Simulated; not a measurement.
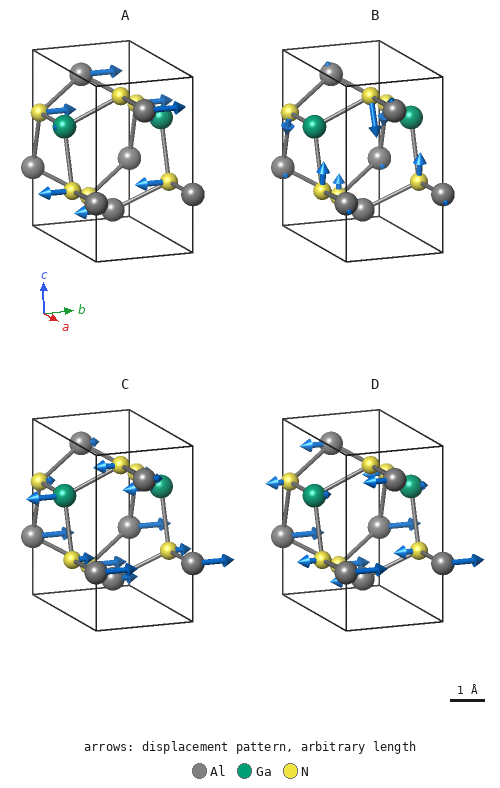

Four optical modes of a crystal of Al$_{3}$GaN$_{4}$ at the zone centre, in no order. The blue arrows give the relative displacements of the atoms. A ball-and-stick model of the cell of the calculation, seen slightly off an axis.

Theory: DFT PBEsol, scalar-relativistic, plane waves, PAW. Settings: plane-wave cutoff 420 eV; k-point mesh 6 × 8 × 4; occupations fixed; no spin polarisation.

Frequencies are those without the non-analytic (LO–TO) term.

Order them from the lowest to the highest frequency (imaginary ones first).

Answer. C (171 cm⁻¹), A (221 cm⁻¹), D (307 cm⁻¹), B (725 cm⁻¹). C, A″: All motion is along b; it mainly bends the Al–N, Ga–N bonds; the kinetic energy is shared as Ga 49 %, Al 31 %, N 20 %. A, A″: All motion is along b; it mainly bends the Al–N, Ga–N bonds; the kinetic energy is shared as Al 69 %, N 30 %, Ga 1 %. D, A″: All motion is along b; it mainly bends the Al–N, Ga–N bonds; the kinetic energy is shared as Al 72 %, N 22 %, Ga 6 %. B, A′: The Ga atoms hardly move; it stretches short Al–N bonds (1.88 Å); the kinetic energy is shared as N 92 %, Al 8 %.

Time and hardware: the PBEsol phonon run behind this needed 2.7 min on 4 threads of AMD EPYC 7R43 (Zen 3), with a peak memory of 1.4 GiB. Launch command: `dft run input.yaml --threads 4 --pin off --max-ram 12288MiB --backend cpu --events-out ev --progress --plain --runs-dir out`. The host was shared, and the program was a development build.
